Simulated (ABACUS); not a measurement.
# Energy of HfB along an even scaling of the cell

System: HfB (Fm-3m, 2 atoms in the cell).
Method: Kohn-Sham DFT of a periodic cell, PBE, PseudoDojo NC SR 0.4.1 PBE standard, no spin polarisation (ABACUS 3.10.1).

The 7 runs differ only in the geometry, by an even scaling of the cell at fixed fractional positions. The structure derives from an entry of the Crystallography Open Database.

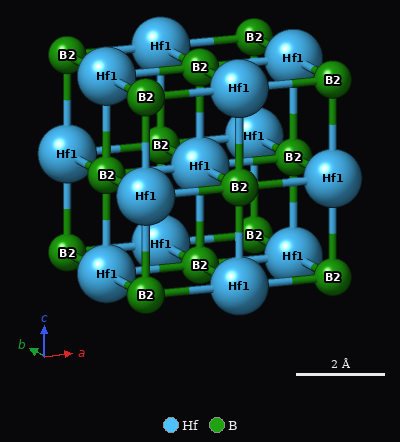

Figure 1. The structure of run 4 (ball-and-stick view of the cell 4 times as large as that of the calculation, set on its symmetry axes, seen slightly off an axis; atoms are numbered from 1 in the order of the input).

## The input of run 4
```
INPUT_PARAMETERS
suffix              HfB
calculation         scf
basis_type          pw
pseudo_dir          ./
symmetry            1
dft_functional      pbe
ecutwfc             76
pseudo_rcut         10
nspin               1
nbands              12
ks_solver           dav
smearing_method     fd
smearing_sigma      0.00367493
scf_thr             1e-08
scf_nmax            100
mixing_type         broyden
mixing_beta         0.7
cal_force           1
cal_stress          1
kpar                4
```

## File STRU of run 4
```
ATOMIC_SPECIES
Hf 178.4900 Hf.upf
B 10.8100 B.upf

LATTICE_CONSTANT
1.8897261246

LATTICE_VECTORS
0.0000000000 2.3100000000 2.3100000000
2.3100000000 0.0000000000 2.3100000000
2.3100000000 2.3100000000 0.0000000000

ATOMIC_POSITIONS
Direct

Hf
0.0
1
0.5000000000 0.5000000000 0.5000000000 1 1 1

B
0.0
1
0.0000000000 0.0000000000 0.0000000000 1 1 1
```

## File KPT of run 4
```
K_POINTS
0
Gamma
10 10 10 0 0 0
```

Command:
```bash
OMP_NUM_THREADS=1 mpirun -np 4 abacus > log
```

Run 2 differs from it as follows:
```diff
-0.0000000000 2.3100000000 2.3100000000
-2.3100000000 0.0000000000 2.3100000000
-2.3100000000 2.3100000000 0.0000000000
+0.0000000000 2.2787799567 2.2787799567
+2.2787799567 0.0000000000 2.2787799567
+2.2787799567 2.2787799567 0.0000000000
```

## Results, with one run withheld

```csv
run,volume per atom (Å³),"free energy per atom, from the lowest run given (meV)",pressure (GPa)
1,11.587,290.25,49.93
2,11.833,?,?
3,12.080,157.74,36.52
4,12.326,106.07,30.66
5,12.573,63.04,25.30
6,12.819,27.90,20.39
7,13.066,0.00,15.87
```

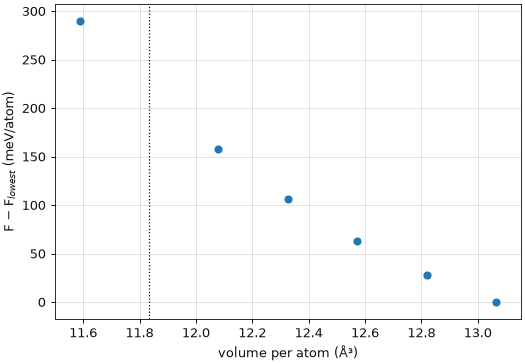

Figure 2. Free energy per atom of the runs given; the dotted line marks run 2.

What should run 2 give?

A cubic polynomial in V^(−2/3) (the Birch–Murnaghan form), fitted to the 6 runs given, misses them by at most 0.06 meV per atom. With x = V^(−2/3) − 0.18674 Å⁻², it reads F = 93.768 + 18159 x + 5.6613e+05 x² − 3.7901e+05 x³ (meV per atom). At run 2 it gives 218.96 meV per atom, and the run itself gives 218.83. The slope of the fit gives a pressure −dF/dV of 42.99 GPa there, and the run prints 42.94 GPa. The two needn't agree exactly: the fit is approximate, and the printed stress carries an error of its own. The fit has no minimum inside this range.

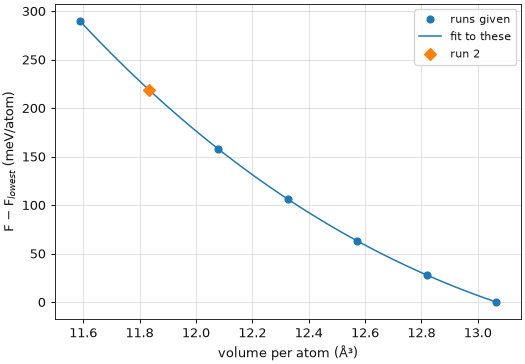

Figure 3. The fit and the withheld run.

## Some lines of the output (run 2)
```
[...]
                             Volume (A^3) = 23.6666
 E_Fermi        1.1141806088         15.1592048810
 E_Fermi        1.1499671831         15.6461062029
 E_Fermi        1.1404250397         15.5162786815
 E_Fermi        1.1398575243         15.5085572388
 E_Fermi        1.1400617205         15.5113354711
 E_Fermi        1.1401016489         15.5118787241
 E_Fermi        1.1401050502         15.5119250008
 E_KS(sigma->0) -118.7289577689      -1615.3903432583
 E_Fermi        1.1401115812         15.5120138604
 final etot is -1615.39511 eV
 EFERMI = 15.51201386 eV
 TOTAL-PRESSURE: 429.359813 KBAR
 !FINAL_ETOT_IS -1615.3951099994164906 eV
```

Notes: Spin–orbit coupling is left out, which matters for Hf.

Cost: 7 timed runs behind this (PBE equation of state; inputs of 2 atoms) needed 2.4 to 2.9 s of wall time each (median 2.6 s), on 4 MPI ranks of AMD EPYC 9R45 (Zen 5). The hosts were shared with other jobs, which can slow a run.
